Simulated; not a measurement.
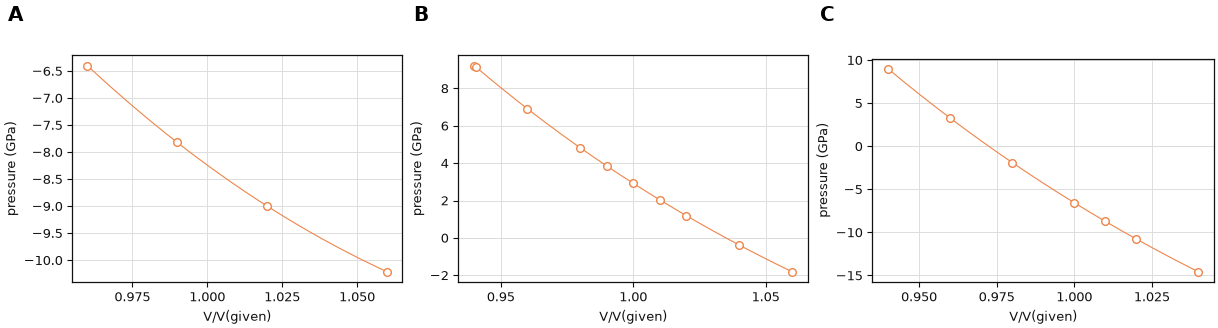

Each panel shows the pressure against V/V(given) for one of these solids: BeSe, F-43m (No. 216), 16.3 Å³/atom; HfC, Fm-3m (No. 225), 12.6 Å³/atom; InP, Fm-3m (No. 225), 23.3 Å³/atom.

Calculation: periodic Kohn-Sham DFT of a crystal at fixed atoms, scaled to the stated factor times the given cell; pressure positive in compression. Level: PBEsol.

Q: Match the panels to the solids.

A: A is InP (pressure from −10.213 GPa to −6.401 GPa); B is BeSe (pressure from −1.8 GPa to 9.2 GPa); C is HfC (pressure from −14.6 GPa to 9.0 GPa).

For HfC, limits of the calculation: PAW files made with PBE; no spin-orbit coupling on heavy atoms.

For InP, limits of the calculation: PAW files made with PBE; the volumes run don't bracket the minimum of the energy, so any equilibrium value is extrapolated.

Timing: 21 timed runs behind this (inputs of 2 atoms) took 3.5 to 14 s of wall time each (median 4 s), on one thread of Arm Neoverse V1 or Arm Neoverse V2. The hosts were shared with other jobs. The program was a development build.
